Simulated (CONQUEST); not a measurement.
## Molecular dynamics, with input and output: AlRh (part 2 of 2)

AlRh (Pm-3m, 2 atoms in the cell); Kohn-Sham DFT of a periodic cell, PBE, PseudoDojo NC PBEsol, no spin polarisation (CONQUEST 1.3); 5×5×5 k-mesh, fermi-dirac of 0.027 eV. The structure derives from a Materials Project entry.

Geometry of the input (Å; fractional positions):
```
2.9773  0.0000  0.0000
0.0000  2.9773  0.0000
0.0000  0.0000  2.9773
Rh 0.5000  0.5000  0.5000
Al 0.0000  0.0000  0.0000
```

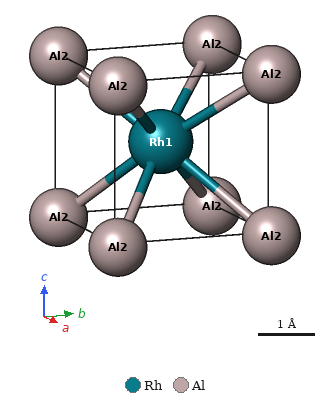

Fig. 1: The geometry at step 5 of the log (ball-and-stick view of the cell of the calculation, seen slightly off an axis; atoms are numbered from 1 in the order of the input).

Output, continued
```
      PulayMixSC: Starting Pulay mixing, A_up =  0.500 A_dn =  0.500
      PulayMixSC: Spin non-polarised calculation.
          Harris-Foulkes Energy            :      -119.664947861424281 Ha
          Free Energy (E-TS)               :      -119.665068973449607 Ha
      PulayMixSC: Pulay iteration     1 residual:              0.28760E-04
          Harris-Foulkes Energy            :      -119.664947728026704 Ha
          Free Energy (E-TS)               :      -119.665068839495703 Ha
      PulayMixSC: Pulay iteration     2 residual:              0.13096E-04
          Harris-Foulkes Energy            :      -119.664947221965093 Ha
          Free Energy (E-TS)               :      -119.665068334681905 Ha
      PulayMixSC: Pulay iteration     3 residual:              0.44952E-05
      PulayMixSC: Reached SCF tolerance of  0.44952E-05 after      3 iterations
      | Number of electrons      =        20.000012
      | GS Energy as E-(1/2)TS   =      -119.665007778323499 Ha
      | Free Energy as E-TS      =      -119.665068334681905 Ha
      |* Harris-Foulkes energy   =      -119.664947221965093 Ha
      |* DFT total energy        =      -119.664947185146247 Ha

      force: Maximum force :        0.01469330(Ha/a0) on atom         2 in z direction
      force: Force Residual:        0.02046651 Ha/a0
      force: Total stress:        -27.80073688   -27.52452076   -27.39661307 GPa
      force: Average pressure:     27.57395690 GPa

      get_E_and_F: Change in energy during last step of electronic optimisation:  0.50606E-06
    integrate_pt: second call

    MD step:      6 KE:         0.00095368 Ha IntEnergy:        -119.66494722 Ha TotalEnergy:        -119.66399354 Ha
    Ionic temperature       :    100.38421642 K
    Maximum force:               0.01469330 Ha/a0
    Force Residual:              0.02046651 Ha/a0
    Energy change:               0.00039725 Ha
    Conserved quantity H'   :   -119.66479714 Ha
    Components of conserved quantity
    Kinetic energy          :      0.00095368 Ha
    Potential energy        :   -119.66494722 Ha
    SVR energy              :     -0.00151299 Ha

      Simulation cell dimensions:     5.6263 a0 x     5.6263 a0 x     5.6263 a0

      Atomic coordinates (a0)
         Atom         X         Y         Z  Species
            1    2.7959    2.7846    2.8461        1
            2    0.0659    0.1091    5.5006        2
    get_T_and_KE: KE:     0.001308 Ha
    get_T_and_KE: T:    137.718588 K
    get_P_and_stress:  P:    27.718043 GPa
    get_P_and_stress: PV:     0.000000 Ha
    write_md_data: starting

    md_run: iteration     7
    integrate_pt: first call
    update_pos_and_box: starting

    Screened ion int: energy:     -94.766209078738 Ha

      PulayMixSC: Starting Pulay mixing, A_up =  0.500 A_dn =  0.500
      PulayMixSC: Spin non-polarised calculation.
          Harris-Foulkes Energy            :      -119.664522275349711 Ha
          Free Energy (E-TS)               :      -119.664643327778208 Ha
      PulayMixSC: Pulay iteration     1 residual:              0.27875E-04
          Harris-Foulkes Energy            :      -119.664522189515765 Ha
          Free Energy (E-TS)               :      -119.664643240086605 Ha
      PulayMixSC: Pulay iteration     2 residual:              0.12477E-04
          Harris-Foulkes Energy            :      -119.664521910171345 Ha
          Free Energy (E-TS)               :      -119.664642962096224 Ha
      PulayMixSC: Pulay iteration     3 residual:              0.38121E-05
      PulayMixSC: Reached SCF tolerance of  0.38121E-05 after      3 iterations
      | Number of electrons      =        20.000012
      | GS Energy as E-(1/2)TS   =      -119.664582436133784 Ha
      | Free Energy as E-TS      =      -119.664642962096224 Ha
      |* Harris-Foulkes energy   =      -119.664521910171345 Ha
      |* DFT total energy        =      -119.664521882772235 Ha

      force: Maximum force :        0.01596482(Ha/a0) on atom         2 in z direction
      force: Force Residual:        0.02245834 Ha/a0
      force: Total stress:        -27.88065001   -27.56455358   -27.38127900 GPa
      force: Average pressure:     27.60882753 GPa

      get_E_and_F: Change in energy during last step of electronic optimisation:  0.27934E-06
    integrate_pt: second call

    MD step:      7 KE:         0.00088416 Ha IntEnergy:        -119.66452191 Ha TotalEnergy:        -119.66363775 Ha
    Ionic temperature       :     93.06617802 K
    Maximum force:               0.01596482 Ha/a0
    Force Residual:              0.02245834 Ha/a0
    Energy change:               0.00042531 Ha
    Conserved quantity H'   :   -119.66515075 Ha
    Components of conserved quantity
    Kinetic energy          :      0.00088416 Ha
    Potential energy        :   -119.66452191 Ha
    SVR energy              :     -0.00204410 Ha

      Simulation cell dimensions:     5.6263 a0 x     5.6263 a0 x     5.6263 a0

      Atomic coordinates (a0)
         Atom         X         Y         Z  Species
            1    2.7944    2.7821    2.8490        1
            2    0.0715    0.1185    5.4897        2
    get_T_and_KE: KE:     0.001150 Ha
    get_T_and_KE: T:    121.016520 K
    get_P_and_stress:  P:    27.735439 GPa
    get_P_and_stress: PV:     0.000000 Ha
    write_md_data: starting

    md_run: iteration     8
    integrate_pt: first call
    update_pos_and_box: starting

    Screened ion int: energy:     -94.763446050861 Ha

      PulayMixSC: Starting Pulay mixing, A_up =  0.500 A_dn =  0.500
      PulayMixSC: Spin non-polarised calculation.
          Harris-Foulkes Energy            :      -119.664095932418491 Ha
          Free Energy (E-TS)               :      -119.664216908542059 Ha
      PulayMixSC: Pulay iteration     1 residual:              0.25808E-04
          Harris-Foulkes Energy            :      -119.664095337260562 Ha
          Free Energy (E-TS)               :      -119.664216315117301 Ha
      PulayMixSC: Pulay iteration     2 residual:              0.11755E-04
          Harris-Foulkes Energy            :      -119.664095161234343 Ha
          Free Energy (E-TS)               :      -119.664216139120256 Ha
      PulayMixSC: Pulay iteration     3 residual:              0.38094E-05
      PulayMixSC: Reached SCF tolerance of  0.38094E-05 after      3 iterations
      | Number of electrons      =        20.000010
      | GS Energy as E-(1/2)TS   =      -119.664155650177307 Ha
      | Free Energy as E-TS      =      -119.664216139120256 Ha
      |* Harris-Foulkes energy   =      -119.664095161234343 Ha
      |* DFT total energy        =      -119.664095133943519 Ha

      force: Maximum force :        0.01723470(Ha/a0) on atom         2 in z direction
      force: Force Residual:        0.02423920 Ha/a0
      force: Total stress:        -28.38440770   -27.99840170   -27.80176745 GPa
      force: Average pressure:     28.06152562 GPa

      get_E_and_F: Change in energy during last step of electronic optimisation:  0.17603E-06
    integrate_pt: second call

    MD step:      8 KE:         0.00072457 Ha IntEnergy:        -119.66409516 Ha TotalEnergy:        -119.66337059 Ha
    Ionic temperature       :     76.26867667 K
    Maximum force:               0.01723470 Ha/a0
    Force Residual:              0.02423920 Ha/a0
    Energy change:               0.00042675 Ha
    Conserved quantity H'   :   -119.66541469 Ha
    Components of conserved quantity
    Kinetic energy          :      0.00072457 Ha
    Potential energy        :   -119.66409516 Ha
    SVR energy              :     -0.00353118 Ha

      Simulation cell dimensions:     5.6263 a0 x     5.6263 a0 x     5.6263 a0

      Atomic coordinates (a0)
         Atom         X         Y         Z  Species
            1    2.7930    2.7798    2.8516        1
            2    0.0768    0.1273    5.4796        2
    get_T_and_KE: KE:     0.001468 Ha
    get_T_and_KE: T:    154.531104 K
    get_P_and_stress:  P:    28.223201 GPa
    get_P_and_stress: PV:     0.000000 Ha
    write_md_data: starting

    md_run: iteration     9
    integrate_pt: first call
    update_pos_and_box: starting

    Screened ion int: energy:     -94.760062933500 Ha

      PulayMixSC: Starting Pulay mixing, A_up =  0.500 A_dn =  0.500
      PulayMixSC: Spin non-polarised calculation.
          Harris-Foulkes Energy            :      -119.663571687672260 Ha
          Free Energy (E-TS)               :      -119.663692556846073 Ha
      PulayMixSC: Pulay iteration     1 residual:              0.29252E-04
          Harris-Foulkes Energy            :      -119.663570936171311 Ha
          Free Energy (E-TS)               :      -119.663691805288011 Ha
      PulayMixSC: Pulay iteration     2 residual:              0.13085E-04
          Harris-Foulkes Energy            :      -119.663571164751176 Ha
          Free Energy (E-TS)               :      -119.663692033826109 Ha
      PulayMixSC: Pulay iteration     3 residual:              0.33373E-05
      PulayMixSC: Reached SCF tolerance of  0.33373E-05 after      3 iterations
      | Number of electrons      =        20.000009
      | GS Energy as E-(1/2)TS   =      -119.663631599288649 Ha
      | Free Energy as E-TS      =      -119.663692033826109 Ha
      |* Harris-Foulkes energy   =      -119.663571164751176 Ha
      |* DFT total energy        =      -119.663571143223180 Ha

      force: Maximum force :        0.01863949(Ha/a0) on atom         2 in z direction
      force: Force Residual:        0.02640871 Ha/a0
      force: Total stress:        -28.55396824   -28.13730566   -27.87848790 GPa
      force: Average pressure:     28.18992060 GPa

      get_E_and_F: Change in energy during last step of electronic optimisation: -0.22858E-06
    integrate_pt: second call

    MD step:      9 KE:         0.00094548 Ha IntEnergy:        -119.66357116 Ha TotalEnergy:        -119.66262568 Ha
    Ionic temperature       :     99.52144779 K
    Maximum force:               0.01863949 Ha/a0
    Force Residual:              0.02640871 Ha/a0
    Energy change:               0.00052400 Ha
    Conserved quantity H'   :   -119.66615686 Ha
    Components of conserved quantity
    Kinetic energy          :      0.00094548 Ha
    Potential energy        :   -119.66357116 Ha
    SVR energy              :     -0.00411797 Ha

      Simulation cell dimensions:     5.6263 a0 x     5.6263 a0 x     5.6263 a0

      Atomic coordinates (a0)
         Atom         X         Y         Z  Species
            1    2.7915    2.7772    2.8547        1
            2    0.0827    0.1372    5.4682        2
    get_T_and_KE: KE:     0.001239 Ha
    get_T_and_KE: T:    130.402975 K
    get_P_and_stress:  P:    28.326353 GPa
    get_P_and_stress: PV:     0.000000 Ha
    write_md_data: starting

    md_run: iteration    10
    integrate_pt: first call
    update_pos_and_box: starting

    Screened ion int: energy:     -94.756789027216 Ha

      PulayMixSC: Starting Pulay mixing, A_up =  0.500 A_dn =  0.500
      PulayMixSC: Spin non-polarised calculation.
          Harris-Foulkes Energy            :      -119.663061698157023 Ha
          Free Energy (E-TS)               :      -119.663182446791083 Ha
      PulayMixSC: Pulay iteration     1 residual:              0.26577E-04
          Harris-Foulkes Energy            :      -119.663061469289687 Ha
          Free Energy (E-TS)               :      -119.663182218716187 Ha
      PulayMixSC: Pulay iteration     2 residual:              0.12084E-04
          Harris-Foulkes Energy            :      -119.663061721653506 Ha
          Free Energy (E-TS)               :      -119.663182469285985 Ha
      PulayMixSC: Pulay iteration     3 residual:              0.36806E-05
      PulayMixSC: Reached SCF tolerance of  0.36806E-05 after      3 iterations
      | Number of electrons      =        20.000009
      | GS Energy as E-(1/2)TS   =      -119.663122095469745 Ha
      | Free Energy as E-TS      =      -119.663182469285985 Ha
      |* Harris-Foulkes energy   =      -119.663061721653506 Ha
      |* DFT total energy        =      -119.663061695589690 Ha

      force: Maximum force :        0.01996614(Ha/a0) on atom         2 in z direction
      force: Force Residual:        0.02826321 Ha/a0
      force: Total stress:        -29.11323717   -28.64385134   -28.34426823 GPa
      force: Average pressure:     28.70045225 GPa

      get_E_and_F: Change in energy during last step of electronic optimisation: -0.25236E-06
    integrate_pt: second call

    MD step:     10 KE:         0.00073110 Ha IntEnergy:        -119.66306172 Ha TotalEnergy:        -119.66233062 Ha
    Ionic temperature       :     76.95576612 K
    Maximum force:               0.01996614 Ha/a0
    Force Residual:              0.02826321 Ha/a0
    Energy change:               0.00050944 Ha
    Conserved quantity H'   :   -119.66644859 Ha
    Components of conserved quantity
    Kinetic energy          :      0.00073110 Ha
    Potential energy        :   -119.66306172 Ha
    SVR energy              :     -0.00414587 Ha

      Simulation cell dimensions:     5.6263 a0 x     5.6263 a0 x     5.6263 a0

      Atomic coordinates (a0)
         Atom         X         Y         Z  Species
            1    2.7901    2.7748    2.8574        1
            2    0.0879    0.1461    5.4578        2
    get_T_and_KE: KE:     0.000745 Ha
    get_T_and_KE: T:     78.423109 K
    get_P_and_stress:  P:    28.782501 GPa
    get_P_and_stress: PV:     0.000000 Ha
    write_md_data: starting

    BIBLIOGRAPHY: Please consider citing the following references in the conquest.bib file

    CONQUEST:         Bowler2002pt, Miyazaki2004, Nakata2020
    Basis:            Bowler2019
    DM:               Bowler:2006xr
    Pseudopotentials: Hamann2013, Bowler2019
    MD:               Arita2014,
    XC functional:    Perdew1996

    Warnings written to file Conquest_warnings; please check
```

File coords.dat
```
    5.6263240530     0.0000000000     0.0000000000
    0.0000000000     5.6263240530     0.0000000000
    0.0000000000     0.0000000000     5.6263240530
2
  2.8131620265   2.8131620265   2.8131620265 1 T T T
  0.0000000000   0.0000000000   0.0000000000 2 T T T
```

File coord_next.dat
```
      5.62632405300000027      0.00000000000000000      0.00000000000000000
      0.00000000000000000      5.62632405300000027      0.00000000000000000
      0.00000000000000000      0.00000000000000000      5.62632405300000027
       2
      2.79008717404405671      2.77482514828406801      2.85739372868870545     1  T  T  T
      0.08792297054015159      0.14607876686396046      5.45778647549901752     2  T  T  T
```

Trajectory as extended XYZ (Å, eV, eV/Å), 11 frames, from step=0 to step=10
```
2
Lattice="2.9773 0.0000 0.0000 0.0000 2.9773 0.0000 0.0000 0.0000 2.9773" Properties=species:S:1:pos:R:3:forces:R:3 step=0 time_fs=0.0 energy=-3256.31166 temperature=300.0 pressure_GPa=0.31
Rh    1.4887    1.4887    1.4887    0.0000   0.0000   0.0000
Al    0.0000    0.0000    0.0000    0.0000   0.0000   0.0000
2
Lattice="2.9773 0.0000 0.0000 0.0000 2.9773 0.0000 0.0000 0.0000 2.9773" Properties=species:S:1:pos:R:3:forces:R:3 step=1 time_fs=2.0 energy=-3256.31048 temperature=512.7 pressure_GPa=26.57
Rh    1.4874    1.4865    1.4911    0.0581   0.0945  -0.1085
Al    0.0049    0.0081    2.9680   -0.0535  -0.0893   0.1019
2
Lattice="2.9773 0.0000 0.0000 0.0000 2.9773 0.0000 0.0000 0.0000 2.9773" Properties=species:S:1:pos:R:3:forces:R:3 step=2 time_fs=4.0 energy=-3256.30526 temperature=736.9 pressure_GPa=26.99
Rh    1.4857    1.4838    1.4943    0.1260   0.2080  -0.2396
Al    0.0112    0.0186    2.9559   -0.1221  -0.2025   0.2332
2
Lattice="2.9773 0.0000 0.0000 0.0000 2.9773 0.0000 0.0000 0.0000 2.9773" Properties=species:S:1:pos:R:3:forces:R:3 step=3 time_fs=6.0 energy=-3256.29370 temperature=661.9 pressure_GPa=27.01
Rh    1.4837    1.4805    1.4981    0.2086   0.3435  -0.3931
Al    0.0188    0.0311    2.9415   -0.2051  -0.3413   0.3926
2
Lattice="2.9773 0.0000 0.0000 0.0000 2.9773 0.0000 0.0000 0.0000 2.9773" Properties=species:S:1:pos:R:3:forces:R:3 step=4 time_fs=8.0 energy=-3256.27744 temperature=465.3 pressure_GPa=27.42
Rh    1.4819    1.4774    1.5016    0.2886   0.4746  -0.5444
Al    0.0259    0.0429    2.9279   -0.2883  -0.4752   0.5482
2
Lattice="2.9773 0.0000 0.0000 0.0000 2.9773 0.0000 0.0000 0.0000 2.9773" Properties=species:S:1:pos:R:3:forces:R:3 step=5 time_fs=10.0 energy=-3256.25988 temperature=142.1 pressure_GPa=27.24
Rh    1.4803    1.4749    1.5045    0.3527   0.5779  -0.6633
Al    0.0318    0.0526    2.9167   -0.3605  -0.5934   0.6801
2
Lattice="2.9773 0.0000 0.0000 0.0000 2.9773 0.0000 0.0000 0.0000 2.9773" Properties=species:S:1:pos:R:3:forces:R:3 step=6 time_fs=12.0 energy=-3256.24907 temperature=137.7 pressure_GPa=27.72
Rh    1.4795    1.4735    1.5061    0.3813   0.6249  -0.7167
Al    0.0349    0.0577    2.9108   -0.4029  -0.6576   0.7556
2
Lattice="2.9773 0.0000 0.0000 0.0000 2.9773 0.0000 0.0000 0.0000 2.9773" Properties=species:S:1:pos:R:3:forces:R:3 step=7 time_fs=14.0 energy=-3256.23750 temperature=121.0 pressure_GPa=27.74
Rh    1.4787    1.4722    1.5076    0.4229   0.6923  -0.7918
Al    0.0379    0.0627    2.9050   -0.4388  -0.7182   0.8209
2
Lattice="2.9773 0.0000 0.0000 0.0000 2.9773 0.0000 0.0000 0.0000 2.9773" Properties=species:S:1:pos:R:3:forces:R:3 step=8 time_fs=16.0 energy=-3256.22589 temperature=154.5 pressure_GPa=28.22
Rh    1.4780    1.4710    1.5090    0.4572   0.7463  -0.8533
Al    0.0406    0.0673    2.8997   -0.4766  -0.7749   0.8862
2
Lattice="2.9773 0.0000 0.0000 0.0000 2.9773 0.0000 0.0000 0.0000 2.9773" Properties=species:S:1:pos:R:3:forces:R:3 step=9 time_fs=18.0 energy=-3256.21163 temperature=130.4 pressure_GPa=28.33
Rh    1.4772    1.4696    1.5106    0.5009   0.8191  -0.9363
Al    0.0437    0.0726    2.8936   -0.5164  -0.8393   0.9585
2
Lattice="2.9773 0.0000 0.0000 0.0000 2.9773 0.0000 0.0000 0.0000 2.9773" Properties=species:S:1:pos:R:3:forces:R:3 step=10 time_fs=20.0 energy=-3256.19776 temperature=78.4 pressure_GPa=28.78
Rh    1.4765    1.4684    1.5121    0.5353   0.8751  -0.9984
Al    0.0465    0.0773    2.8881   -0.5545  -0.9021   1.0267
```

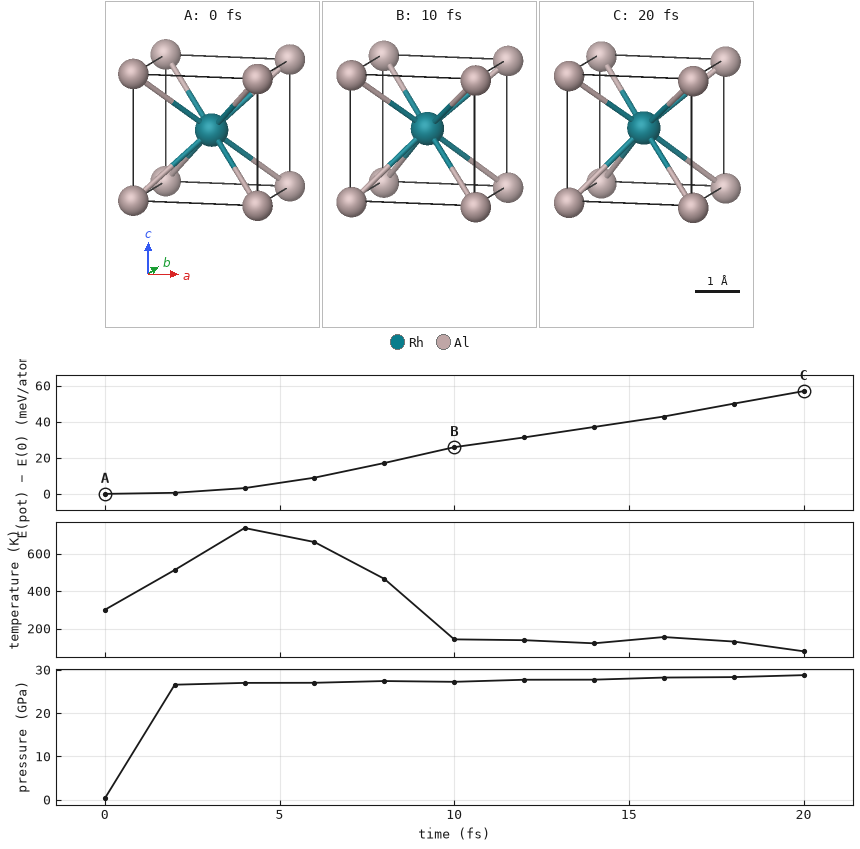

Fig. 2: Frames of the molecular dynamics (ball-and-stick, simulation cell, seen slightly off an axis) above the curves, on which the letters mark them. The trajectory kept here has 11 frames over 20 fs. The temperature starts at 300 K, ranges from 78 to 737 K and averages 127 K over the second half. The potential energy ends 56.9 meV/atom above its first value. The conserved quantity stays within 60 meV/atom. With the common drift removed, the root-mean-square displacement is 0.08 Å.
